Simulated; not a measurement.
# Te3As2 (Kalgoorlieite) (C2/m): settings compared

The runs below take Te3As2 (Kalgoorlieite) through band structure, with PBEsol, r2SCAN.

Everything below comes from runs of the program. Logs are shortened: lines on timing, memory, paths and dates and some standing lists are left out, and cuts for length are marked.

## (1) The structure

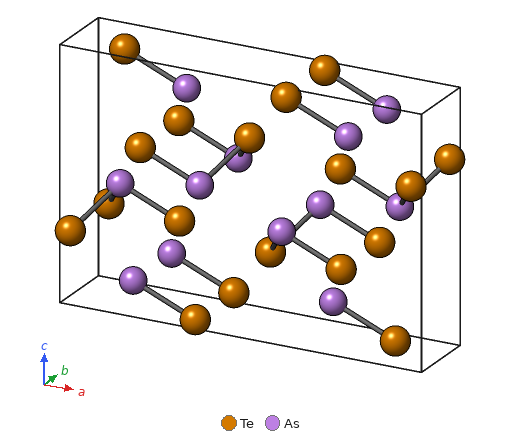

The structure, seen slightly off an axis (tellurium orange, arsenic purple).

## (2) Band structure, PBEsol

The input, input.yaml:

```yaml
crystal:
  lattice:
    - [7.17865, -2.00995, 0.0]
    - [7.17865, 2.00995, 0.0]
    - [-0.8811692412, 0.0, 9.859702925]
  atoms:
    - { symbol: Te, position: [0.6256, 0.6256, 0.9645] }
    - { symbol: Te, position: [0.3744, 0.3744, 0.0355] }
    - { symbol: Te, position: [0.2223, 0.2223, 0.661] }
    - { symbol: Te, position: [0.7777, 0.7777, 0.339] }
    - { symbol: Te, position: [0.9711, 0.9711, 0.7132] }
    - { symbol: Te, position: [0.0289, 0.0289, 0.2868] }
    - { symbol: As, position: [0.3867, 0.3867, 0.5594] }
    - { symbol: As, position: [0.6133, 0.6133, 0.4406] }
    - { symbol: As, position: [0.7974, 0.7974, 0.8592] }
    - { symbol: As, position: [0.2026, 0.2026, 0.1408] }
hamiltonian:
  xc: pbesol
  pseudopotentials: { kind: paw }
kpoints:
  mp_grid: { grid: [7, 7, 3] }
  band_path:
    path:
      - [[0.0, 0.0, 0.0], [0.5, 0.5, -1.0], [0.0635098875, 0.0635098875, -1.3850471493], [0.5, 0.5, -0.5], [0.7327953914, 0.2672046086, -0.5]]
      - [[0.2672046086, -0.2672046086, 0.5], [0.0, 0.0, 0.5], [0.9364901125, 0.9364901125, 0.3850471493]]
      - [[0.5, 0.5, -1.0], [0.6937890436, 0.3062109564, -1.0]]
      - [[0.3062109564, -0.3062109564, 0.0], [0.0, 0.0, 0.0], [0.5, 0.0, -0.5]]
      - [[0.5, 0.0, 0.0], [0.0, 0.0, 0.0]]
    npoints: 10
scf:
  occupations: { method: fermi_dirac, width: 0.05 }
  n_extra_bands: 25
output:
  forces: true
  stress: true
  eigenvalues: true
  fatbands: true
  write_density: true
  write_potential: true
  elf: true
  volumetric_format: npy
```

Potentials or basis: built-in PAW.

Command:

```sh
dft run input.yaml --threads 4 --pin off --max-ram 11264MiB --backend cpu --events-out ev --progress --plain --runs-dir out
```

The log of the run:

```text
Warning: RAYON_NUM_THREADS=4 ignored (pool sized by the plan → 4); use --threads N
scf.n_extra_bands = 25 over 78 filled bands (N_el = 156.0): the run solves 103 bands
Engine: dft, aarch64-unknown-linux-gnu
Pseudopotentials: kind: paw
Pseudopotential: Te, paw, valence charge 16, recommended cutoff 420 eV (normal), Te.paw
Pseudopotential: As, paw, valence charge 15, recommended cutoff 420 eV (normal), As.paw
Functional definition: PBEsol
  exchange = pbesol_x
  correlation = pbesol_c
Crystal: 10 atoms, lattice volume = 284.526 Å³
Basis set: ecut = 420 eV, 5571 PW (Γ), exchange–correlation on 100×100×144 points (8 copies of the dense FFT grid, shifted against one another)
Bands: 103, of which v1, the nominal top of the filled ones, is band 78 counted from 1 (77 counted from 0)
Symmetry: 4 space group operations
Space group: C2/m (ITA 12), of the structure as read, at distance tolerance 6.6e-5 Å
k-points: 44 of 147
Non-local potential: Te, projectors of the file, l = 0: 2, l = 1: 2, l = 2: 2, l = 3: 2
Non-local potential: As, projectors of the file, l = 0: 2, l = 1: 2, l = 2: 3, l = 3: 1
PAW form: soft (Blöchl's): semilocal exchange-correlation on the pseudo side does not see the compensation charge
PAW frozen core: Te, regenerated for the run's functional, and the local potential with it (the file was generated under x = pbe(κ = 0.804, μ = 0.2195149727645171), c = pbe(β = 0.06672455060314922))
PAW frozen core: As, regenerated for the run's functional, and the local potential with it (the file was generated under x = pbe(κ = 0.804, μ = 0.2195149727645171), c = pbe(β = 0.06672455060314922))
PAW one-centre angular grid: Te, 590 points (default); XC on 64 Gauss nodes
PAW one-centre angular grid: As, 590 points (default); XC on 64 Gauss nodes
Initial density: superposition of atomic densities (neutral atoms: chi_scale 0, normalization atom), corrected by the library's trained network
Initial wavefunctions: pseudopotential atomic-orbital guess
Functional: x = pbesol(κ = 0.804, μ = 0.12345679012345678), c = pbesol(β = 0.046)
SCF iter   1: F=—  HF=-60661.279966 eV  |F-HF|=—  |Δ(HF+E_count)|=         —  Δρ=2.21e-3  dr2=2.53e-2  ethr=1.77e-3  ⟨swp⟩=6.2  Hψ=18010  notcnv=0  defer=432
preconditioner: auto → Resta (q_TF=auto, 2.468 Å⁻¹)  ε∞=3.5  [insulator: Δε(μ)=0.447 eV  Ē_g=10.430 eV  σ=0.050 eV  W_gap=0.98  n_scr=66 (ndim 8)  ℏωp=16.5 eV  f_vac=0.017  D(μ)=0.04/eV (n_scr^D=0)  ε∞_Penn≈3.5]
SCF iter   2: F=—  HF=-60661.270824 eV  |F-HF|=—  |Δ(HF+E_count)|=   9.14e-3  Δρ=1.17e-3  dr2=4.90e-3  ethr=1.62e-5  ⟨swp⟩=2.0  Hψ=6593  notcnv=0  defer=506
SCF iter   3: F=—  HF=-60661.270727 eV  |F-HF|=—  |Δ(HF+E_count)|=   9.66e-5  Δρ=5.90e-4  dr2=1.62e-3  ethr=3.14e-6  ⟨swp⟩=3.0  Hψ=7301  notcnv=0  defer=506
SCF iter   4: F=—  HF=-60661.270865 eV  |F-HF|=—  |Δ(HF+E_count)|=   1.37e-4  Δρ=2.04e-4  dr2=1.91e-4  ethr=1.04e-6  ⟨swp⟩=2.0  Hψ=4468  notcnv=0  defer=506
SCF iter   5: F=—  HF=-60661.270911 eV  |F-HF|=—  |Δ(HF+E_count)|=   4.66e-5  Δρ=6.56e-5  dr2=2.70e-5  ethr=1.22e-7  ⟨swp⟩=2.0  Hψ=4780  notcnv=0  defer=506
SCF iter   6: F=—  HF=-60661.270989 eV  |F-HF|=—  |Δ(HF+E_count)|=   7.72e-5  Δρ=2.18e-5  dr2=1.66e-6  ethr=1.73e-8  ⟨swp⟩=2.0  Hψ=5015  notcnv=0  defer=506
SCF iter   7: F=—  HF=-60661.270990 eV  |F-HF|=—  |Δ(HF+E_count)|=   1.36e-6  Δρ=7.51e-6  dr2=2.39e-7  ethr=1.07e-9  ⟨swp⟩=2.0  Hψ=6017  notcnv=0  defer=506
SCF iter   8: F=-60661.270990 eV  HF=-60661.270990 eV  |F-HF|=1.62e-9  |Δ(HF+E_count)|=   1.48e-8  Δρ=2.71e-6  dr2=4.00e-8  ethr=6.41e-11  ⟨swp⟩=17.7  Hψ=36852  notcnv=0
SCF 1 converged in 8 iterations: F = -60661.270990 eV  dr2 = 4.00e-8
NSCF: frozen V_eff on 105 k-points
SCF converged after 8 iterations
Free energy (F): -60661.270990 eV
Harris-Foulkes:  -60661.270990 eV  (|F-HF|=1.62e-9)
Internal energy: -60661.270284 eV  (E = F + TS)
E sigma→0 (E₀):  -60661.270637 eV
Entropy (-TS):   -0.000706 eV (-0.071 meV/atom)
Fermi energy:    9.368184 eV
--- Per-component energies (eV) ---
  E_band       = -2534.388102
  E_kinetic    = 1491.425462
  E_local      = -14983.548454  (includes V_loc(G=0)·N_el)
  E_nonlocal   = -4521.864169
  E_hartree    = 8884.744202
  E_xc         = -1054.413632
  E_vxc        = -940.707628  (∫ρ·V_xc dr)
  E_paw        = -34675.153154  (= ΣΔE_a)
  E_vpaw       = -1349.184220  (= ΣTr[D̂ρ^β])
  E_aug_tail   = -0.001107  (compensation charges beyond the density's cutoff)
  E_ewald      = -15808.574038
  E_core_change = 6.114606  (= ΣΔE_core)
  E_smearing   = -0.000706  (= −TS)
  E_closure    = -0.000000  (closes the sum)
  Σ components = -60661.270990   (vs F -60661.270990, Δ=0.00e0)
--- Forces (eV/Å), atoms counted from 1 ---
  atom   1  Te     0.03751424     0.00000000     0.00060902
  atom   2  Te    -0.03751424     0.00000000    -0.00060902
  atom   3  Te    -0.10341852     0.00000000     0.03697982
  atom   4  Te     0.10341852     0.00000000    -0.03697982
  atom   5  Te    -0.07517162     0.00000000     0.10301046
  atom   6  Te     0.07517162     0.00000000    -0.10301046
  atom   7  As    -0.00707725     0.00000000    -0.15741683
  atom   8  As     0.00707725     0.00000000     0.15741683
  atom   9  As     0.02971351     0.00000000    -0.09599655
  atom  10  As    -0.02971351     0.00000000     0.09599655
  max |Σ_I F_I| component: 1.39e-17 eV/Å
--- Stress (GPa, compression-positive) ---
       -0.763679       0.000000      -0.228545
        0.000000      -0.651980       0.000000
       -0.228545       0.000000      -0.855167
  P = ⅓ Tr σ = -0.7569 GPa (-7.569 kbar)
--- Band table (eV; the first three rows and the last of 44) ---
  k-point 0: bands = ["-27.7165", "-27.7165", "-27.7112", "-27.7112", "-27.6206", "-27.6205", "-27.6074", "-27.6073", "-27.5997", "-27.5995", "-27.5813", "-27.5813", "-27.5755", "-27.5734", "-27.5516", "-27.5506", "-27.5367", "-27.5298", "-27.5256", "-27.5247", "-27.5190", "-27.5186", "-27.5157", "-27.5151", "-27.5110", "-27.5107", "-27.4755", "-27.4738", "-27.4724", "-27.4717", "-26.9929", "-26.9926", "-26.9905", "-26.9904", "-26.9578", "-26.9577", "-26.9526", "-26.9522", "-26.9510", "-26.9506", "-26.9485", "-26.9466", "-26.9430", "-26.9425", "-26.9381", "-26.9373", "-26.9366", "-26.9365", "-26.9319", "-26.9314", "-4.8069", "-3.8340", "-3.7246", "-2.4953", "-2.1153", "-1.9578", "-0.6054", "0.0747", "0.1815", "0.8708", "3.4182", "5.3920", "5.4002", "5.5143", "5.7776", "6.2284", "6.2546", "6.7030", "6.8028", "7.1178", "7.2710", "7.9534", "8.3580", "8.4163", "8.4818", "8.5367", "8.7021", "8.7085", "10.2218", "10.4761", "10.7506", "10.9500", "10.9573", "11.0189", "11.1054", "11.2492", "11.3837", "11.6675", "12.0021", "12.7031", "12.7108", "14.6135", "14.9277", "15.0043", "15.5401", "15.8342", "16.4387", "16.6487", "16.6501", "16.8245", "16.8419", "16.8852", "17.6388"]
[... 3 lines left out ...]
```

It took 65 s on 4 threads of Arm Neoverse V2, shared host; peak memory 2.2 GiB.

Results:

```yaml
Free_energy: -60661.2710 eV
Pressure: -0.8 GPa
Largest_force: 0.158 eV/Å
Band_gap_on_the_k_mesh: 0.43 eV, indirect (least direct gap 0.44 eV)
Band_gap_along_the_path: 0.40 eV, indirect (least direct gap 0.49 eV)
```

Forces in eV/Å, atoms in the order of the input:
```
Te   0.038  0.000  0.001
Te  -0.038  0.000 -0.001
Te  -0.103  0.000  0.037
Te   0.103  0.000 -0.037
Te  -0.075  0.000  0.103
Te   0.075  0.000 -0.103
As  -0.007  0.000 -0.157
As   0.007  0.000  0.157
As   0.030  0.000 -0.096
As  -0.030  0.000  0.096
```

Levels at the corners of the path, in eV from the valence-band top:
```
point  band 74  band 75  band 76  band 77  band 78  band 79  band 80  band 81  band 82  band 83
    Γ    -0.71    -0.65    -0.59    -0.43    -0.42     1.09     1.35     1.62     1.82     1.83
    Y    -1.03    -0.89    -0.88    -0.67    -0.53     0.44     0.72     1.64     1.68     2.10
    F    -0.90    -0.79    -0.33    -0.24     0.00     0.49     1.05     1.16     1.38     1.68
    L    -1.10    -0.60    -0.32    -0.25    -0.13     0.40     0.49     0.93     1.50     1.81
    I    -1.72    -1.17    -0.98    -0.65    -0.63     1.02     1.02     1.39     1.69     1.70
   I1    -1.72    -1.17    -0.98    -0.65    -0.63     1.02     1.02     1.39     1.69     1.70
    Z    -0.71    -0.50    -0.32    -0.21    -0.19     0.75     0.83     1.19     1.35     1.56
   F1    -0.90    -0.79    -0.33    -0.24     0.00     0.49     1.05     1.16     1.38     1.68
    Y    -1.03    -0.89    -0.88    -0.67    -0.53     0.44     0.72     1.64     1.68     2.10
   X1    -2.03    -1.51    -1.26    -1.24    -0.41     0.86     1.87     2.07     2.24     2.54
    X    -2.03    -1.51    -1.26    -1.24    -0.41     0.86     1.87     2.07     2.24     2.54
    Γ    -0.71    -0.65    -0.59    -0.43    -0.42     1.09     1.35     1.62     1.82     1.83
    N    -1.24    -1.20    -0.83    -0.82    -0.36     0.85     0.91     1.40     1.78     1.87
    M    -1.78    -1.23    -1.16    -0.80    -0.77     1.00     1.48     1.51     2.05     2.44
    Γ    -0.71    -0.65    -0.59    -0.43    -0.42     1.09     1.35     1.62     1.82     1.83
```

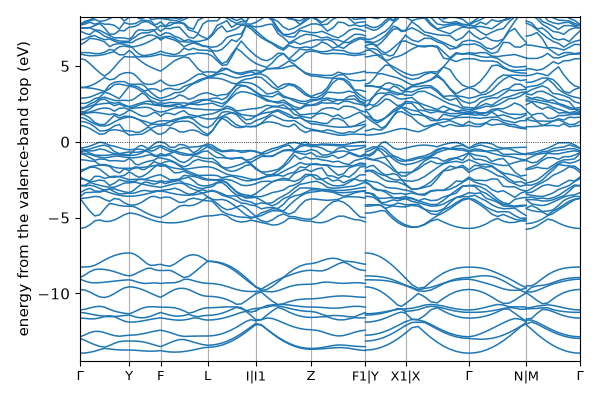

Bands along the path. Deeper bands lie below the picture.

Axes a, b and c in the maps are those of the conventional cell.

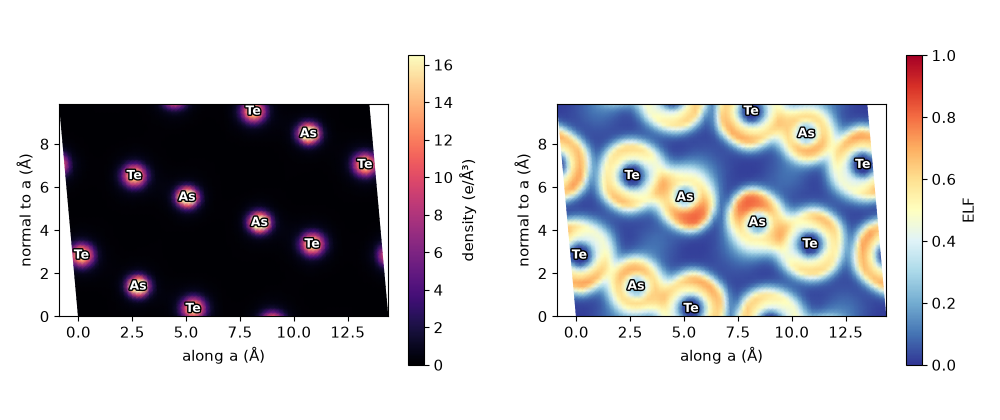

Density (left) and ELF (right) in the ac plane at y = 0.000 (fractional), which holds Te and As. Only atoms in the plane are labelled; the density scale stops at 16.50 e/Å³. Both are smooth PAW fields of the valence electrons: close to the nuclei they are not physical.

ELF peaks at 0.81 beside As, off the lines to its neighbours, 1.0 Å from As; 0.72 beside Te, off the lines to its neighbours, 1.3 Å from Te; 0.70 on the As–Te line, 1.2 Å from As.

Caveat: spin-orbit coupling is left out, which moves the levels of the heavy elements.

## (3) Band structure, r2SCAN

Changes to input.yaml since step 2:

```diff
@@ -17,3 +17,3 @@
 hamiltonian:
-  xc: pbesol
+  xc: r2scan
   pseudopotentials: { kind: paw }
@@ -36,3 +36,3 @@
   eigenvalues: true
-  fatbands: true
+  fatbands: false
   write_density: true
```

Potentials or basis: built-in PAW.

Command:

```sh
dft run input.yaml --threads 4 --pin off --max-ram 11264MiB --backend cpu --events-out ev --progress --plain --runs-dir out
```

Wall time 74 s (4 threads of Arm Neoverse V2, shared host); peak memory 3.4 GiB.

The run converged. Its results:

* Free energy: -61427.1303 eV
* Pressure: 1.3 GPa
* Largest force: 0.135 eV/Å
* Band gap on the k mesh: 0.55 eV, indirect (least direct gap 0.61 eV)
* Band gap along the path: 0.51 eV, indirect (least direct gap 0.64 eV)

Forces in eV/Å, atoms in the order of the input:
```
Te   0.120  0.000  0.027
Te  -0.120  0.000 -0.027
Te   0.053  0.000  0.042
Te  -0.053  0.000 -0.042
Te  -0.135  0.000 -0.010
Te   0.135  0.000  0.010
As  -0.041  0.000  0.037
As   0.041  0.000 -0.037
As  -0.032  0.000 -0.038
As   0.032  0.000  0.038
```

Stress tensor (GPa, compression positive):
```
 1.23  0.00 -0.09
 0.00  1.32  0.00
-0.09  0.00  1.34
```

Levels at the corners of the path, in eV from the valence-band top:
| point | band 76 | band 77 | band 78 | band 79 | band 80 | band 81 |
| --- | --- | --- | --- | --- | --- | --- |
| Γ | -0.68 | -0.51 | -0.48 | 1.24 | 1.46 | 1.63 |
| Y | -0.94 | -0.81 | -0.67 | 0.52 | 0.85 | 1.72 |
| F | -0.41 | -0.36 | -0.02 | 0.64 | 1.14 | 1.16 |
| L | -0.38 | -0.35 | -0.14 | 0.51 | 0.62 | 0.93 |
| I | -1.06 | -0.73 | -0.72 | 1.13 | 1.16 | 1.53 |
| I1 | -1.06 | -0.73 | -0.72 | 1.13 | 1.16 | 1.53 |
| Z | -0.40 | -0.32 | -0.29 | 0.85 | 0.95 | 1.19 |
| F1 | -0.41 | -0.36 | -0.02 | 0.64 | 1.14 | 1.16 |
| Y | -0.94 | -0.81 | -0.67 | 0.52 | 0.85 | 1.72 |
| X1 | -1.37 | -1.32 | -0.48 | 1.00 | 1.97 | 2.22 |
| X | -1.37 | -1.32 | -0.48 | 1.00 | 1.97 | 2.22 |
| Γ | -0.68 | -0.51 | -0.48 | 1.24 | 1.46 | 1.63 |
| N | -0.96 | -0.93 | -0.42 | 0.97 | 1.03 | 1.54 |
| M | -1.26 | -0.88 | -0.83 | 1.10 | 1.62 | 1.64 |
| Γ | -0.68 | -0.51 | -0.48 | 1.24 | 1.46 | 1.63 |

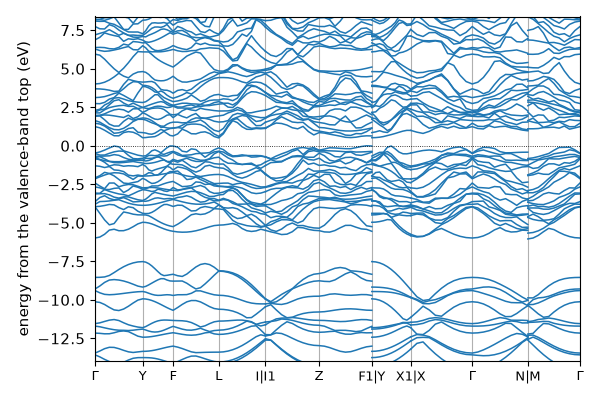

Bands along the path. Deeper bands lie below the picture.

The maps below are laid out on the conventional cell.

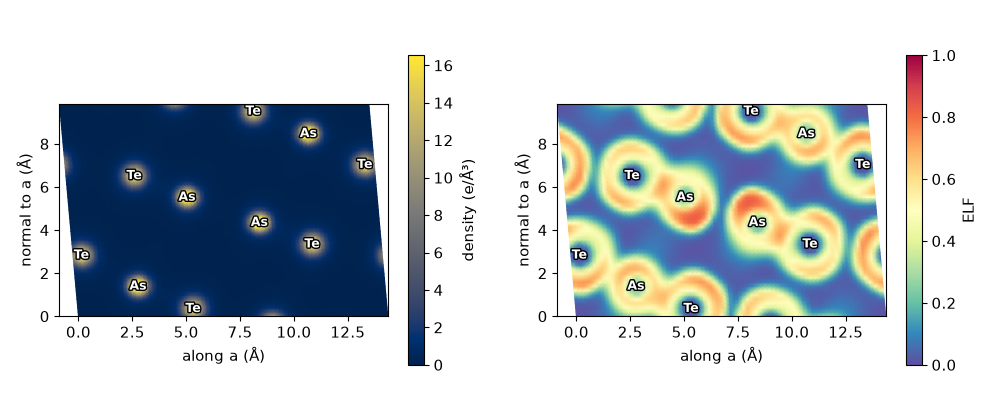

Density (left) and ELF (right) in the ac plane at y = 0.000 (fractional), which holds Te and As. Only atoms in the plane are labelled; the density scale stops at 16.54 e/Å³. Both are smooth PAW fields of the valence electrons: close to the nuclei they are not physical.

ELF peaks at 0.83 beside As, off the lines to its neighbours, 1.1 Å from As; 0.75 beside Te, off the lines to its neighbours, 1.3 Å from Te; 0.72 on the As–Te line, 1.2 Å from As.

Caveat: spin-orbit coupling is left out, which moves the levels of the heavy elements.
